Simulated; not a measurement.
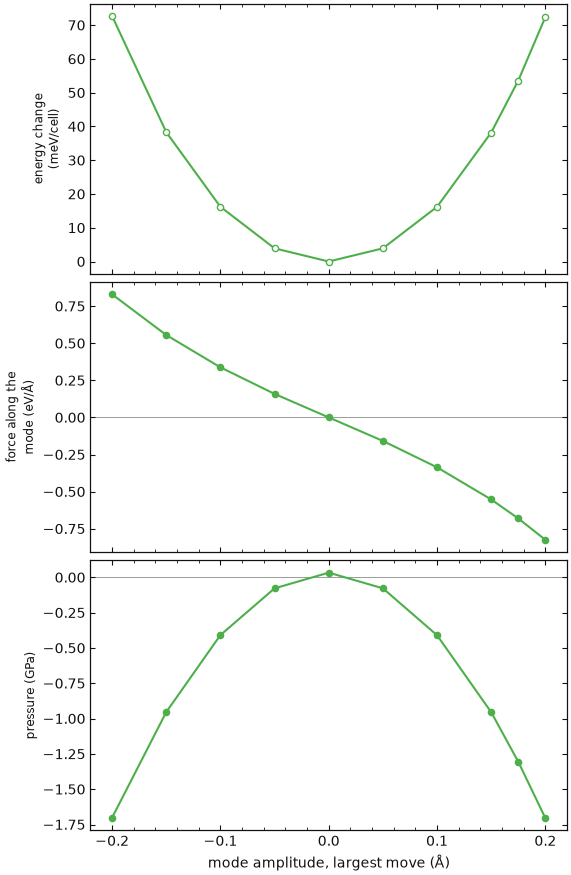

The figure shows the energy change, force along the mode and pressure against mode amplitude for SiO₂, space group P3_121 (No. 152).

Cell as given: a = 5.020 Å, b = 5.020 Å, c = 5.509 Å, α = 90.00°, β = 90.00°, γ = 120.00°; 9 atoms.

Computed with an electronic-structure code: a normal mode of the cell frozen into a crystal at growing amplitude, by plane-wave density functional theory with PAW datasets, free energies less that of the undisturbed cell, pressure positive in compression; scalar-relativistic. Level: PBE, no spin polarisation.

- wave cutoff: 420 eV
- k mesh: 6×6×4
- occupations: Gaussian
- smearing width: 0.05 eV
- k shift: (0, 0, 0) (mesh steps)
- start: relaxed

Give the values behind the plot as a table.

| mode amplitude, largest move (Å) | energy change (meV/cell) | force along the mode (eV/Å) | pressure (GPa) |
| --- | --- | --- | --- |
| −0.200 | 72.7 | 0.83 | −1.702 |
| −0.150 | 38.3 | 0.56 | −0.954 |
| −0.100 | 16.2 | 0.34 | −0.409 |
| −0.050 | 3.9 | 0.16 | −0.078 |
| 0.000 | 0.0 | 0.00 | 0.033 |
| 0.050 | 3.9 | −0.16 | −0.078 |
| 0.100 | 16.2 | −0.34 | −0.410 |
| 0.150 | 38.2 | −0.55 | −0.955 |
| 0.175 | 53.6 | −0.68 | −1.306 |
| 0.200 | 72.4 | −0.82 | −1.705 |

Run times: 10 of the runs behind this (PBE single point; inputs of 9 atoms) took 7.6 to 32 s of wall time each (median 23 s), on 2 threads of Intel Xeon at 2.5 GHz (Skylake/Cascade Lake). Launch command: `dft run input.yaml --threads 2 --pin off --max-ram 5120MiB --backend cpu --events-out ev --progress --plain --runs-dir out`. The hosts were shared, so the times are rough. The program was a development build.
